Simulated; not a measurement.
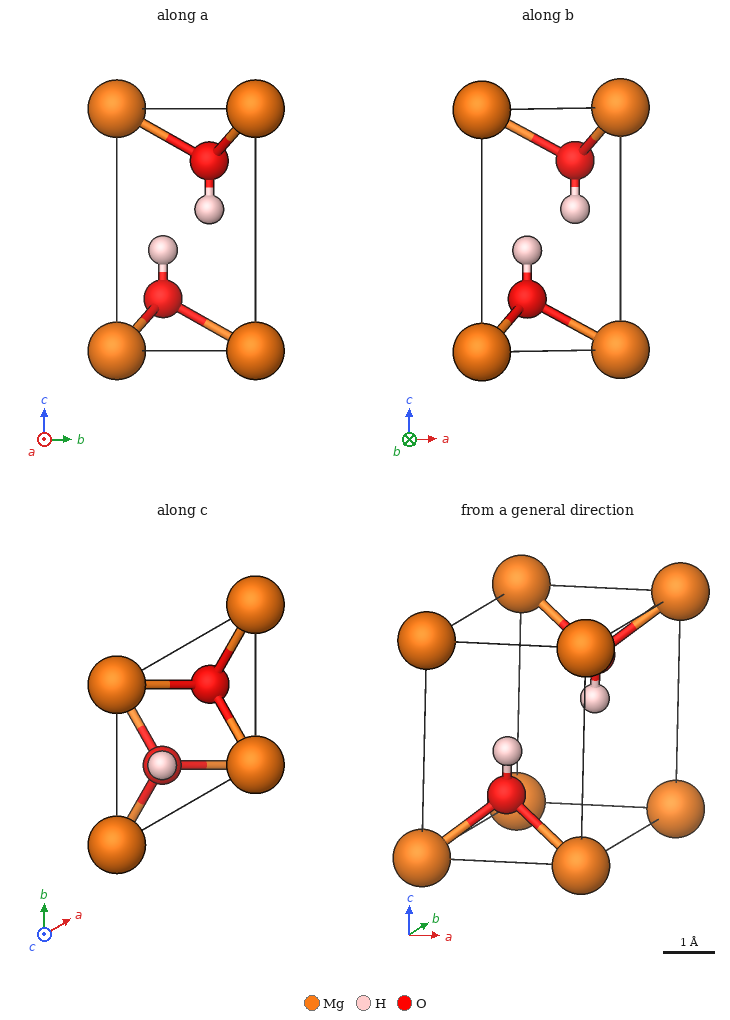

Drawn in the ball-and-stick manner and seen along the a axis, along the b axis, along the c axis and from a general direction. The frame is the conventional unit cell; atoms at its boundary are shown with their periodic copies.

Size of the cell: a = 3.19 Å, b = 3.19 Å, c = 4.83 Å, α = 89.43°, β = 88.85°, γ = 60.00°.

The bonds drawn are H–O up to 1.27 Å, Mg–O up to 2.66 Å (cut-off distances).

Find the formula by counting the atoms in the cell.

Answer. MgH₂O₂. The cell holds 1 Mg, 2 H, 2 O, counting shared atoms by their share.

What space-group symmetry does the structure have?

Answer. P-1 (No. 2).

Give the coordination environment of O.

Answer. Three Mg and one H in a distorted tetrahedral arrangement (about 2.1 Å to Mg, 1.0 Å to H).

What kind of network do the bonds form?

Answer. The contacts within bonding distance build MgH2O2 layers parallel to (001).

The structure was taken from a structure listed in the Materials Project. Later steps of the study changed the cell or its atoms. It went into a calculation with the program.

The run behind this (5 atoms in its input, 2 SCF iterations) took 22 s on one thread of Arm Neoverse V1, with a peak memory of 0.49 GiB. Launch command: `dft run input.yaml --threads 1 --pin off --max-ram 2560MiB --backend cpu --events-out ev --progress --plain --runs-dir out`. The host was shared, and the program was a development build.
